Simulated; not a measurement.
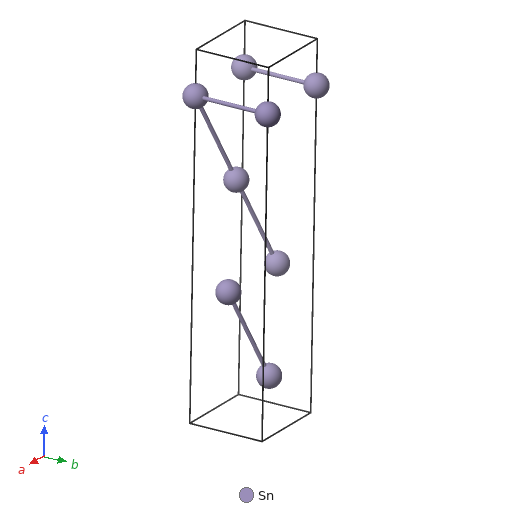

System: Sn, space group I4/mmm (No. 139). The picture shows the cell.

Starting cell:
```
CELL_PARAMETERS angstrom
-1.59075 1.59075 -2.91565
-3.18150 0.00000 0.00000
0.00000 9.54450 5.83130
ATOMIC_POSITIONS crystal
Sn 0.00000 0.00000 0.87500
Sn 0.50000 0.75000 0.12500
Sn 0.00000 0.50000 0.37500
Sn 0.50000 0.25000 0.62500
```

Method: rigid opening of a crystal across a plane by lengthening cell vector c along the normal, one cut a cell, unrelaxed, by plane-wave density functional theory with PAW datasets, free energies less that of the undisturbed cell; scalar-relativistic. Level: LDA, no spin polarisation.

wave cutoff 420 eV; k mesh 14×16×5; occupations Gaussian; smearing width 0.15 eV; k shift (0, 0, 0) (mesh steps); start as given; height of the cut 0 (fraction of cell vector c).

Describe the result: the separation energy and traction against opening. The opening takes the values −0.30, −0.15, 0.00, 0.25, 0.50, 0.75, 1.00, 1.50, 2.00, 3.00, 4.50, 6.00 Å.

The energy levels off at about 1070 mJ/m², the work of separating the two rigid halves, or 533 mJ/m² for each new face on average. The energy falls towards negative values, so the start isn't a stationary minimum along this path. The separation energy rises from −62.9 mJ/m² at opening −0.30 Å to 1065.1 mJ/m² at 6.00 Å. The traction goes from −2.31 GPa at opening −0.30 Å to 0.00 GPa at 6.00 Å, not monotonically, with a high of 6.99 GPa at 0.50 Å.

```csv
opening (Å),separation energy (mJ/m²),traction (GPa)
-0.30,-62.9,-2.31
-0.15,-58.6,2.45
0.00,0.0,5.09
0.25,154.8,6.90
0.50,330.9,6.99
0.75,496.5,6.14
1.00,634.8,4.94
1.50,829.9,2.97
2.00,943.4,1.67
3.00,1036.3,0.43
4.50,1062.5,0.04
6.00,1065.1,0.00
```

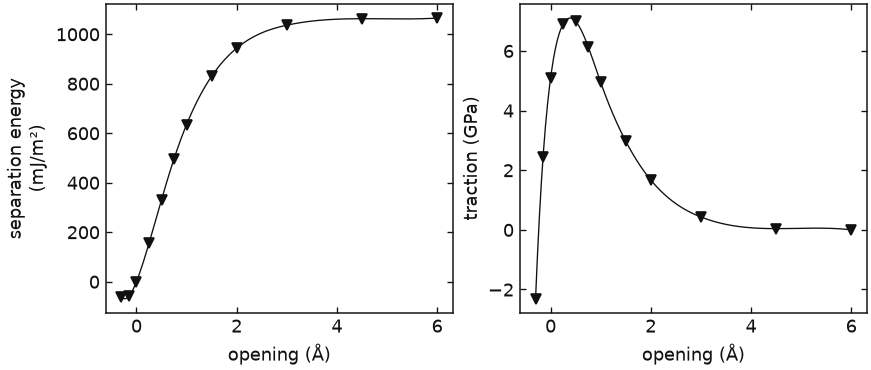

Caveats: reference crystal is not relaxed.

Run times: 12 of the runs behind this (LDA single point; inputs of 4 atoms) needed 36 to 63 s of wall time each (median 46 s), on 2 threads of Intel Xeon Platinum 8488C (Sapphire Rapids). Launch command: `dft run input.yaml --threads 2 --pin off --max-ram 5120MiB --backend cpu --events-out ev --progress --plain --runs-dir out`. The hosts were shared, and the program was a development build.
